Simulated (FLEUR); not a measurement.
## Electronic structure of V in real space

The calculation's input:

```
<?xml version="1.0" encoding="UTF-8" standalone="no"?>
<fleurInput fleurInputVersion="0.39">
   <comment>
      V                                                                                                   
   </comment>
   <calculationSetup>
      <cutoffs Kmax="4.26" Gmax="13.2" GmaxXC="13.2" numbands="0"/>
      <scfLoop itmax="60" minDistance="0.00001" maxIterBroyd="15" imix="Anderson" alpha="0.05" precondParam="0.0" spinf="2.0" sdNocoIR="T"/>
      <coreElectrons ctail="F" frcor="F" kcrel="0" coretail_lmax="0"/>
      <xcFunctional name="LibXC" relativisticCorrections="F">
         <LibXCName exchange="mgga_x_scan" correlation="mgga_c_scan"/>
         <AuxGGA exchange="117" correlation="130"/>
      </xcFunctional>
      <magnetism jspins="2"/>
      <soc l_soc="F" theta="0.0" phi="0.0" spav="F"/>
      <expertModes spex="0" secvar="F"/>
      <geometryOptimization l_f="F" forcealpha="1.0" forcemix="BFGS" epsdisp="0.00001" epsforce="0.00001"/>
      <ldaU l_linMix="F" mixParam="0.05" spinf="1.0"/>
   </calculationSetup>
   <cell>
      <bzIntegration valenceElectrons="13.0" mode="hist" fermiSmearingEnergy="0.00183747">
         <kPointListSelection listName="default-1"/>
         <!-- k-points included here -->
         <xi:include xmlns:xi="http://www.w3.org/2001/XInclude" href="kpts.xml"> </xi:include>
      </bzIntegration>
      <!-- symmetry operations included here -->
      <xi:include xmlns:xi="http://www.w3.org/2001/XInclude" href="sym.xml"> </xi:include>
      <bulkLattice scale="1.0">
         <bravaisMatrix>
            <row-1>   -2.8617067567880099     2.8617067567880099     2.8617067567880099</row-1>
            <row-2>    2.8617067567880099    -2.8617067567880099     2.8617067567880099</row-2>
            <row-3>    2.8617067567880099     2.8617067567880099    -2.8617067567880099</row-3>
         </bravaisMatrix>
      </bulkLattice>
   </cell>
   <atomSpecies>
      <species name="Vanadium (2.000" element="V" atomicNumber="23">
         <mtSphere radius="2.3" gridPoints="761" logIncrement="0.016"/>
         <atomicCutoffs lmax="9" lnonsphr="7"/>
         <electronConfig flipSpins="F">
            <coreConfig>(1s1/2) (2s1/2) (2p1/2) (2p3/2)</coreConfig>
            <valenceConfig>(3s1/2) (3p1/2) (3p3/2) (4s1/2) (3d3/2) (3d5/2)</valenceConfig>
            <stateOccupation state="(3d3/2)" spinUp="0.7" spinDown="0.5"/>
            <stateOccupation state="(3d5/2)" spinUp="1.8" spinDown="0.0"/>
         </electronConfig>
         <energyParameters s="4" p="4" d="3" f="4"/>
         <lo type="SCLO" l="0" n="3" eDeriv="0"/>
         <lo type="SCLO" l="1" n="3" eDeriv="0"/>
         <lo type="SCLO" l="1" n="3" eDeriv="1"/>
         <lo type="SCLO" l="2" n="3" eDeriv="2"/>
         <lo type="SCLO" l="3" n="4" eDeriv="2"/>
      </species>
   </atomSpecies>
   <atomGroups>
      <atomGroup species="Vanadium (2.000">
         <relPos label="                   1">.0000000000 .0000000000 .0000000000</relPos>
         <force calculate="T" relaxXYZ="TTT"/>
      </atomGroup>
   </atomGroups>
   <output dos="F" band="F" slice="F">
      <checks vchk="F" cdinf="F"/>
      <bandDOS minEnergy="-.5*Htr" maxEnergy="0.5*Htr" sigma="0.015" storeEVData="T"/>
      <vacuumDOS vacdos="F" integ="F" star="F" nstars="0" locx1="0.0" locy1="0.0" locx2="0.0" locy2="0.0" nstm="0" tworkf="0.0"/>
      <unfoldingBand unfoldBand="F" supercellX="1" supercellY="1" supercellZ="1"/>
      <plotting iplot="0" polar="F">
         <plot TwoD="T" vec1="  1.0  0.0  0.0" vec2="  0.0  1.0  0.0" vec3="  0.0  0.0  1.0" zero="  0.0  0.0  0.0" file="plot"/>
      </plotting>
      <chargeDensitySlicing numkpt="0" minEigenval="0.0" maxEigenval="0.0" nnne="0" pallst="F"/>
      <specialOutput eonly="F"/>
      <moessbauerParams electricFieldGradient="T" isomerShift="T" coreHyperfine="T" valenceHyperfine="T"/>
      <magneticCircularDichroism mcd="F" energyLo="-10.0" energyUp="0.0"/>
   </output>
  <!-- We include the file relax.xml here to enable relaxations (see documentation) -->
  <xi:include xmlns:xi="http://www.w3.org/2001/XInclude" href="relax.xml"> <xi:fallback/> </xi:include>
</fleurInput>
```

Launched as:

```sh
inpgen -f crystal.txt -profile fastHighL; fleur_MPI; fleur_MPI (bands)
```

Below, planes, directions and counts refer to the conventional cell (a = 3.03 Å, b = 3.03 Å, c = 3.03 Å, α = 90.00°, β = 90.00°, γ = 90.00°).

Space group Im-3m; spin-polarised.

Method: Kohn-Sham DFT of a periodic cell, SCAN, all-electron (FLEUR).

The calculation treats all electrons.

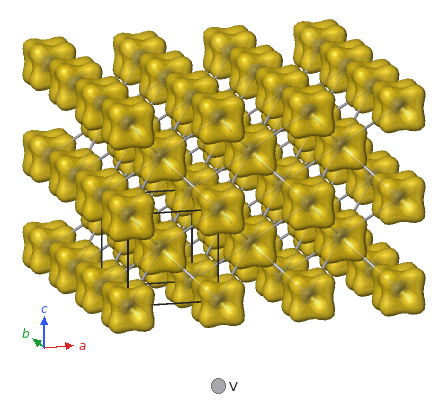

Figure 1. Isosurfaces of the spin density (up minus down) at +0.05 (yellow) and −0.05 e/Å³ (cyan), seen slightly off an axis. Sticks mark near contacts.

Question: Describe the spin distribution.

Answer: The largest spin moments sit on V: +0.5 μB (×2) in one cell of 2 atoms: parallel main moments, as they must be, since the calculation's own cell holds one magnetic site. The cell of the calculation (1 atoms) carries 0.6 μB of net spin moment.

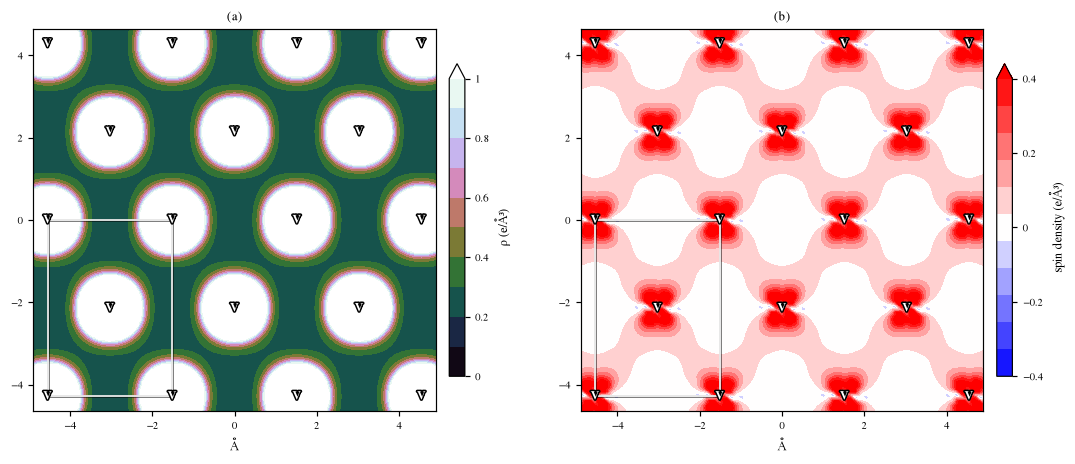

Figure 2. (a) total electron density; (b) spin density on the (11̄0) plane of the conventional cell.

Question: What do the fields say about this system?

Answer:
- The section cuts through V sites.
- V–V (2.62 Å): the density is about 0.29 e/Å³ at the midpoint.
- Between the atoms the lowest density in this plane is 0.23 e/Å³.

The SCAN band structure behind this took 47 s of wall time on one thread of Arm Neoverse V1. The host was shared with other jobs.
